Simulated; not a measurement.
# Run report: Al$_{24}$N$_{25}$, geometry relaxation (part 5 of 5)

Continued. System: Al$_{24}$N$_{25}$ (defect cell, 49 atoms in the cell). Method: DFT PBE, scalar-relativistic, plane waves, PAW, spin-polarised; cutoff 420 eV, 2×2×2 k-mesh, Gaussian smearing of 0.01 eV, collinear spins. The structure derives from a Materials Project entry. It belongs to a series of runs on one base structure; here: N interstitial, charge +0, atoms relaxed at the host's cell.

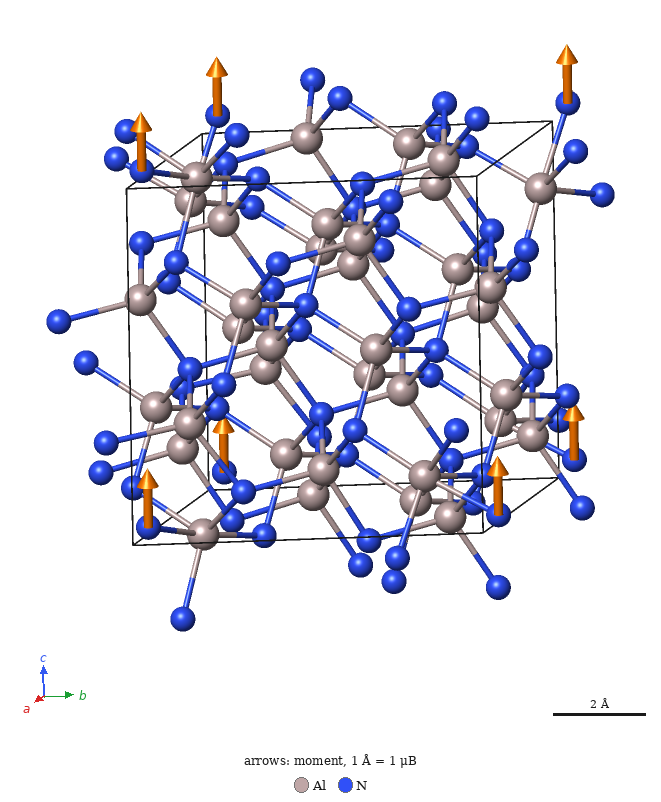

Figure 1. Magnetic moments of the sites as orange arrows (ball-and-stick view of the cell of the calculation, seen slightly off an axis; bonded neighbours outside the cell are drawn too); small moments hardly show. The run is collinear, so the axis drawn is arbitrary. Site moments: N49 (1.33 μB); N41, N45, N48 (0.19 μB); N26, N31, N34 (0.11 μB). They are counted near the atoms and needn't add up to the moment of the cell. Atoms are counted from 1 in the order of the input.

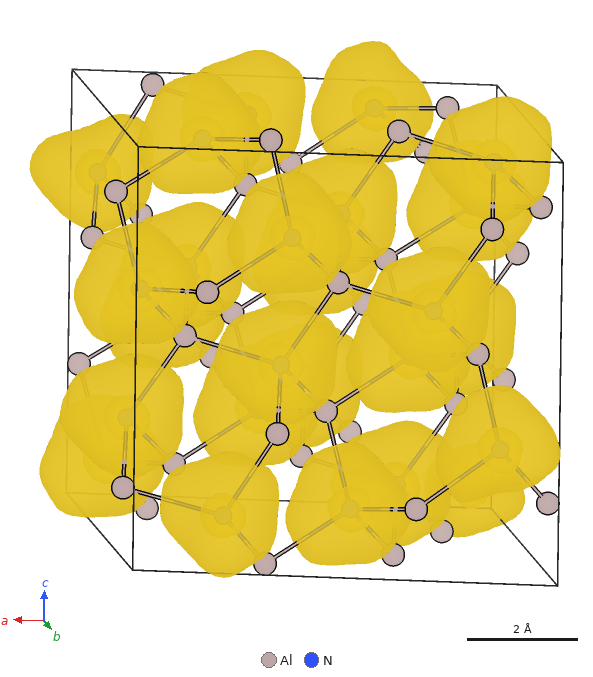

Figure 2. Isosurface of the ELF at 0.65 (yellow), seen at an oblique angle. Only the valence region is drawn (cores and ρ < 0.01 e/Å³ removed). Sticks mark near contacts. The outline is the calculation cell. Along the contacts the grid gives the following. Al–N (1.87 Å): the ELF is about 0.85 at the midpoint. In a PAW calculation such maps are meaningful between the atoms, not at the nuclei.

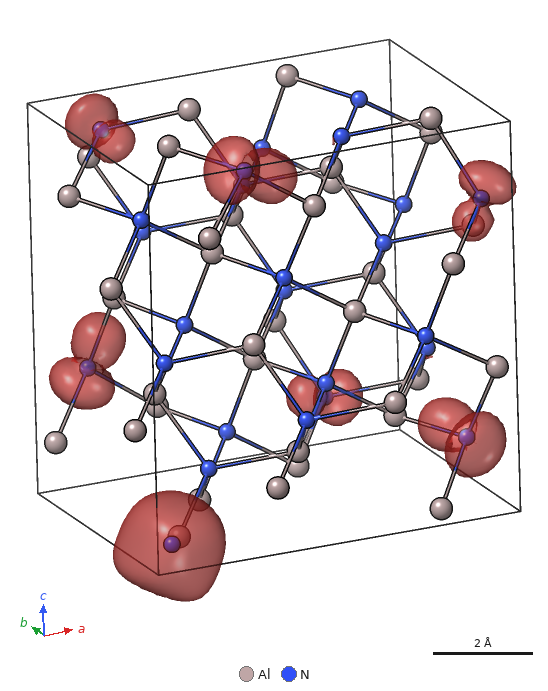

Figure 3. Isosurface of the spin density at +0.04 e/Å³ (red), seen slightly off an axis. Sticks mark near contacts. The outline is the calculation cell. The largest spin moments sit on N: +1.3 μB in one cell of 49 atoms: a single local moment. The cell of the calculation (49 atoms) carries 3.0 μB net.

This output came from the following input.

### Input file
```yaml
crystal:
  lattice:
    - [3.1302084199, -5.4216800216, 5.0180433219]
    - [3.1302084199, 5.4216800216, 5.0180433219]
    - [-6.2604168399, 0.0, 5.0180433219]
  atoms:
    - { symbol: Al, position: [0.6664114086, 0.3330780753, 0.499744742] }
    - { symbol: Al, position: [0.999744742, 0.6664114086, 0.8330780753] }
    - { symbol: Al, position: [0.3330780753, 0.499744742, 0.6664114086] }
    - { symbol: Al, position: [0.8330780753, 0.499744742, 0.1664114086] }
    - { symbol: Al, position: [0.1664114086, 0.3330780753, 0.999744742], spin: 0.1 }
    - { symbol: Al, position: [0.499744742, 0.6664114086, 0.3330780753] }
    - { symbol: Al, position: [0.8330780753, 0.999744742, 0.6664114086] }
    - { symbol: Al, position: [0.1664114086, 0.8330780753, 0.499744742] }
    - { symbol: Al, position: [0.499744742, 0.1664114086, 0.8330780753] }
    - { symbol: Al, position: [0.6664114086, 0.8330780753, 0.999744742] }
    - { symbol: Al, position: [0.999744742, 0.1664114086, 0.3330780753], spin: 0.1 }
    - { symbol: Al, position: [0.3330780753, 0.999744742, 0.1664114086], spin: 0.1 }
    - { symbol: Al, position: [0.6664114086, 0.499744742, 0.8330780753] }
    - { symbol: Al, position: [0.999744742, 0.8330780753, 0.1664114086], spin: 0.1 }
    - { symbol: Al, position: [0.3330780753, 0.6664114086, 0.999744742] }
    - { symbol: Al, position: [0.8330780753, 0.6664114086, 0.499744742] }
    - { symbol: Al, position: [0.1664114086, 0.499744742, 0.3330780753] }
    - { symbol: Al, position: [0.499744742, 0.8330780753, 0.6664114086] }
    - { symbol: Al, position: [0.8330780753, 0.1664114086, 0.999744742], spin: 0.1 }
    - { symbol: Al, position: [0.1664114086, 0.999744742, 0.8330780753], spin: 0.1 }
    - { symbol: Al, position: [0.499744742, 0.3330780753, 0.1664114086] }
    - { symbol: Al, position: [0.6664114086, 0.999744742, 0.3330780753] }
    - { symbol: Al, position: [0.999744742, 0.3330780753, 0.6664114086] }
    - { symbol: Al, position: [0.3330780753, 0.1664114086, 0.499744742] }
    - { symbol: "N", position: [0.7935885914, 0.460255258, 0.6269219247] }
    - { symbol: "N", position: [0.1269219247, 0.7935885914, 0.960255258] }
    - { symbol: "N", position: [0.460255258, 0.6269219247, 0.7935885914] }
    - { symbol: "N", position: [0.960255258, 0.6269219247, 0.2935885914] }
    - { symbol: "N", position: [0.2935885914, 0.460255258, 0.1269219247] }
    - { symbol: "N", position: [0.6269219247, 0.7935885914, 0.460255258] }
    - { symbol: "N", position: [0.960255258, 0.1269219247, 0.7935885914] }
    - { symbol: "N", position: [0.2935885914, 0.960255258, 0.6269219247] }
    - { symbol: "N", position: [0.6269219247, 0.2935885914, 0.960255258] }
    - { symbol: "N", position: [0.7935885914, 0.960255258, 0.1269219247] }
    - { symbol: "N", position: [0.1269219247, 0.2935885914, 0.460255258] }
    - { symbol: "N", position: [0.460255258, 0.1269219247, 0.2935885914] }
    - { symbol: "N", position: [0.460255258, 0.2935885914, 0.6269219247] }
    - { symbol: "N", position: [0.7935885914, 0.6269219247, 0.960255258] }
    - { symbol: "N", position: [0.1269219247, 0.460255258, 0.7935885914] }
    - { symbol: "N", position: [0.6269219247, 0.460255258, 0.2935885914] }
    - { symbol: "N", position: [0.960255258, 0.2935885914, 0.1269219247], spin: 0.1 }
    - { symbol: "N", position: [0.2935885914, 0.6269219247, 0.460255258] }
    - { symbol: "N", position: [0.6269219247, 0.960255258, 0.7935885914] }
    - { symbol: "N", position: [0.960255258, 0.7935885914, 0.6269219247] }
    - { symbol: "N", position: [0.2935885914, 0.1269219247, 0.960255258], spin: 0.1 }
    - { symbol: "N", position: [0.460255258, 0.7935885914, 0.1269219247] }
    - { symbol: "N", position: [0.7935885914, 0.1269219247, 0.460255258] }
    - { symbol: "N", position: [0.1269219247, 0.960255258, 0.2935885914], spin: 0.1 }
    - { symbol: "N", position: [0.0694444444, 0.0694444444, 0.0694444444], spin: 0.1 }
  host:
    lattice:
      - [3.1302084199, 0.0, 0.0]
      - [-1.56510421, 2.7108400108, 0.0]
      - [0.0, 0.0, 5.0180433219]
    atoms:
      - { symbol: Al, position: [0.6666666667, 0.3333333333, 0.4992342259] }
      - { symbol: Al, position: [0.3333333333, 0.6666666667, 0.9992342259] }
      - { symbol: "N", position: [0.6666666667, 0.3333333333, 0.8807657741] }
      - { symbol: "N", position: [0.3333333333, 0.6666666667, 0.3807657741] }
basis:
  ecutwfc: 420
  xc_grid: 2
kpoints:
  mp_grid: { grid: [2, 2, 2], shift: [0.0, 0.0, 0.0] }
hamiltonian:
  xc: pbe
scf:
  occupations: { method: gaussian, width: 0.01 }
output:
  forces: true
  stress: false
  eigenvalues: true
  populations: true
  charged_corrections:
    defect_position: [0.06944444, 0.06944444, 0.06944444]
    epsilon: [[8.2944, 0.0, 0.0], [0.0, 8.2944, 0.0], [0.0, 0.0, 9.8365]]
  write_density: true
  write_potential: true
  elf: true
  volumetric_format: npy
magnetization:
  spin_polarized: true
relax:
  adjacent_minimum: "off"
  f_tol: 0.025
  max_steps: 45
```

Launch command:
```bash
dft run input.yaml --threads 4 --pin off --max-ram 8192MiB --backend cpu --events-out ev --progress --plain --runs-dir out
```

### Results in brief

```csv
quantity,value
outcome,converged
electrons treated,197
free energy,−22558.5464 eV
Fermi energy,8.339 eV
gap on the k-point mesh,1.12 eV
net moment of the cell,3.00 μB
integrated absolute moment,3.13 μB
final volume,510.97 Å³
largest force (length of the vector) at the end,0.019 eV/Å
hardware,"4 threads of Arm Neoverse V1, 24 GiB of memory available, shared host"
wall time,99 s (CPU time 6.5 min)
peak memory,1.8 GiB
```
